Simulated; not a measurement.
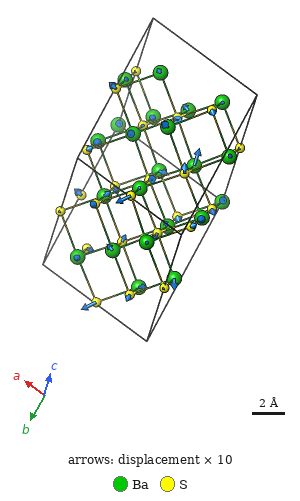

A relaxation of a crystal of BaS (set up in P1). The starting structure is drawn; blue arrows show the displacements, 10 times their true length.

The picture is a ball-and-stick view of the cell of the calculation, seen from a free direction.

Theory: DFT PBEsol, scalar-relativistic, plane waves, PAW.

Input file:
```yaml
crystal:
  lattice:
    - [6.3318705523, 6.3318705523, -6.3318705523]
    - [-6.3318705523, -6.3318705523, -6.3318705523]
    - [-6.3318705523, 6.3318705523, 6.3318705523]
  atoms:
    - { symbol: Ba, position: [0.2513195548, 0.0011478805, 0.7520959288] }
    - { symbol: Ba, position: [0.4987906839, 0.7482274719, 0.7474070907] }
    - { symbol: Ba, position: [0.7461468156, 0.5015123832, 0.7541409765] }
    - { symbol: Ba, position: [0.7506767221, -0.0044126701, 0.2454761503] }
    - { symbol: Ba, position: [0.0001216362, 1.0059663736, 0.0046851515] }
    - { symbol: Ba, position: [0.2558918438, 0.7570748015, 0.004899392] }
    - { symbol: Ba, position: [0.4953082105, 0.4940644732, -0.0094675432] }
    - { symbol: Ba, position: [0.7472430408, 0.2477822397, -0.0053311457] }
    - { symbol: Ba, position: [0.0010199714, 0.2535786624, 0.7517817041] }
    - { symbol: Ba, position: [0.4943967575, -0.0005380031, 0.4967943698] }
    - { symbol: Ba, position: [0.7531715888, 0.7537631789, 0.4978704568] }
    - { symbol: Ba, position: [0.0047566682, 0.7453297897, 0.2520662462] }
    - { symbol: Ba, position: [0.2461993632, 0.4989429588, 0.2454978052] }
    - { symbol: Ba, position: [0.5086869357, 0.2529313378, 0.2513170111] }
    - { symbol: Ba, position: [0.0018364827, 0.4939542082, 0.4936075446] }
    - { symbol: Ba, position: [0.2480453619, 0.2582624943, 0.4956554513] }
    - { symbol: S, position: [0.2543751458, 0.2472033542, -0.001558708] }
    - { symbol: S, position: [0.4925296547, -0.0105699829, -0.001455623] }
    - { symbol: S, position: [0.7565592781, 0.7551591195, 0.0051746516] }
    - { symbol: S, position: [0.7482823596, 0.2553927867, 0.5092679025] }
    - { symbol: S, position: [0.0050065573, 0.2480451913, 0.2504834997] }
    - { symbol: S, position: [0.2506789781, -0.0057651284, 0.2488427625] }
    - { symbol: S, position: [0.5005330017, 0.7546982602, 0.2479371926] }
    - { symbol: S, position: [0.7548629961, 0.5005501717, 0.2560567615] }
    - { symbol: S, position: [-0.0070563663, 0.5002202548, -0.0008283479] }
    - { symbol: S, position: [0.5015337989, 0.2533137404, 0.7584154564] }
    - { symbol: S, position: [0.7491488886, -0.0064112854, 0.7444125878] }
    - { symbol: S, position: [-0.000996871, -0.0017801331, 0.4996691345] }
    - { symbol: S, position: [0.2503692598, 0.7445905368, 0.5009560335] }
    - { symbol: S, position: [0.503696074, 0.50791355, 0.5065300203] }
    - { symbol: S, position: [0.0041526555, 0.7519682969, 0.7470070535] }
    - { symbol: S, position: [0.247457879, 0.5009355506, 0.7425245882] }
basis:
  ecutwfc: 420
  xc_grid: 2
kpoints:
  mp_grid: { grid: [2, 2, 2], shift: [0.5, 0.5, 0.5] }
hamiltonian:
  xc: pbesol
scf:
  occupations: { method: gaussian, width: 0.02 }
output:
  forces: true
  stress: false
  eigenvalues: true
relax:
  adjacent_minimum: "off"
  f_tol: 0.03
  max_steps: 25
```

Command:
```bash
dft run input.yaml --threads 8 --pin off --max-ram 14336MiB --backend cpu --events-out ev --progress --plain --runs-dir out
```

What happened in the run?

The energy falls by 10.7 meV per atom in 2 accepted moves (3 points after the start). Largest force component: 0.58 eV/Å at the start, 0.01 eV/Å at the end. 1 step only repeated the SCF at the same geometry. The atom that moves furthest is Ba16 (0.12 Å along [1 −3 2]). By element the largest moves are Ba 0.12 Å, S 0.12 Å. The lattice vectors keep their values. Some distances before and after: Ba4–S20 3.331 → 3.168 Å, Ba6–S18 3.011 → 3.165 Å, Ba16–S21 3.028 → 3.163 Å, Ba16–S26 3.301 → 3.169 Å. Bond angles that change, for instance: Ba2–S18–Ba14 175.1° → 179.9°, S20–Ba15–S29 175.4° → 180.0°, Ba5–S22–Ba16 85.7° → 90.0°. The space group (tolerance 0.01 Å) goes from P1 (No. 1) to Fm-3m (No. 225). Cost: 79 s on 8 threads of Arm Neoverse V1, with other jobs on the host, peak memory 3 GiB.
